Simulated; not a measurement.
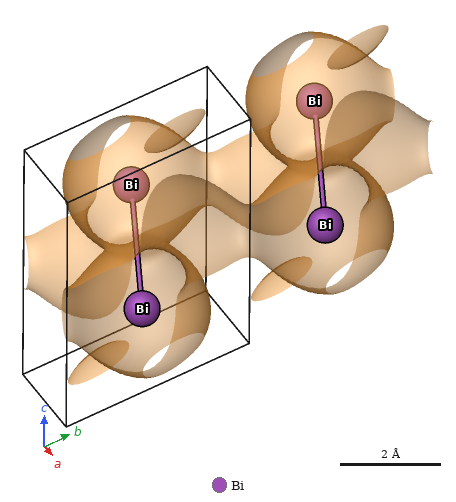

Bi. Isosurface of the valence charge density (pseudo) at 0.2 e/Å³ (orange), seen slightly off an axis. Sticks mark near contacts.

Space group P-1; changed on purpose from its base cell (cell strained at random at fixed volume); computed pressure about −2 GPa in this cell.

Theory: Kohn-Sham DFT of a periodic cell, PBEsol with D3(BJ)-ATM, built-in PAW accurate.

The density is the valence pseudo-density of a PAW calculation; it isn't the true density close to the nuclei.

### How is the density connected at this value?

At this value the density is joined into sheets; it holds about 90 % of the electrons treated as valence. It bridges the shortest Bi–Bi (3.00 Å) and Bi–Bi (3.09 Å) contacts, where the density stays above the isovalue. On the grid the lowest density along these lines, outside the cores, is 0.31 e/Å³ (Bi–Bi, 3.00 Å) and 0.28 e/Å³ (Bi–Bi, 3.09 Å).

Time and hardware: the run behind this (2 atoms in its input) took 3.2 min (wall time) on 2 threads of Arm Neoverse V2. The host was shared, and the program was a development build.
